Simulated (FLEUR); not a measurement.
System: Cu3N, space group Pm-3m, 4 atoms in the cell.

Space group Pm-3m (No. 221). a = 3.807 Å, b = 3.807 Å, c = 3.807 Å, α = 90.00°, β = 90.00°, γ = 90.00°
```
atom  site  symmetry       x       y       z
  Cu    3d    4/mm.m  0.0000  0.0000  0.5000
   N    1a      m-3m  0.0000  0.0000  0.0000
```

Method: r2SCAN, all-electron, no spin polarisation, no spin-orbit coupling, 7×7×7 k mesh, Fermi-Dirac smearing of 0.05 eV (FLEUR MaX-R8.1 (later development tree)).

What will the band structure look like? The path is Γ–X–M–Γ–R–X|M–R.

The material is gapped. The gap along this path is 0.28 eV and indirect, from the valence-band top at R to the conduction-band bottom at M; the smallest direct gap is 0.86 eV, between M and R. Three bands meet at the valence-band top at R: it is triply degenerate (spin aside). The top valence band spans 1.9 eV and the lowest conduction band 2.7 eV. The direct gaps are 3.29 eV at X, 0.96 eV at R and 3.03 eV at Γ.

The meta-GGA is that of a development version, with a GGA for the radial functions and cores and without core tails. LDA, GGA and most meta-GGA functionals understate gaps.

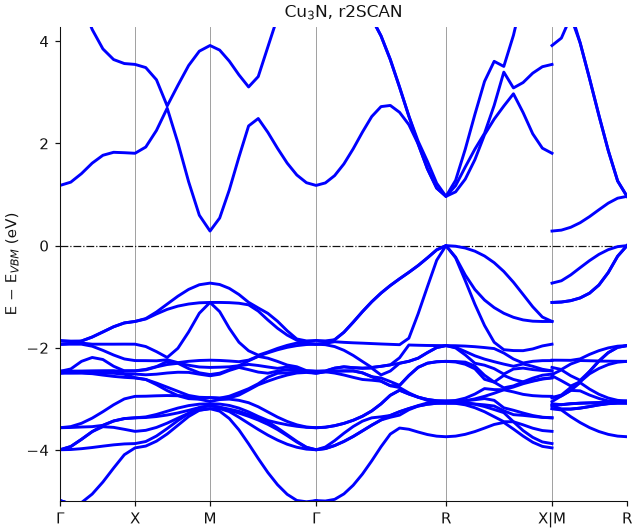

Band structure. Energies are counted from the top of the valence band.

Time and hardware: the r2SCAN band structure behind this (4 atoms in its input) took 3.3 min of wall time on one thread of Arm Neoverse V1. Launch command: `inpgen -f crystal.txt -profile fastHighL; fleur_MPI; fleur_MPI (bands)`. The host was shared, so the time is rough.
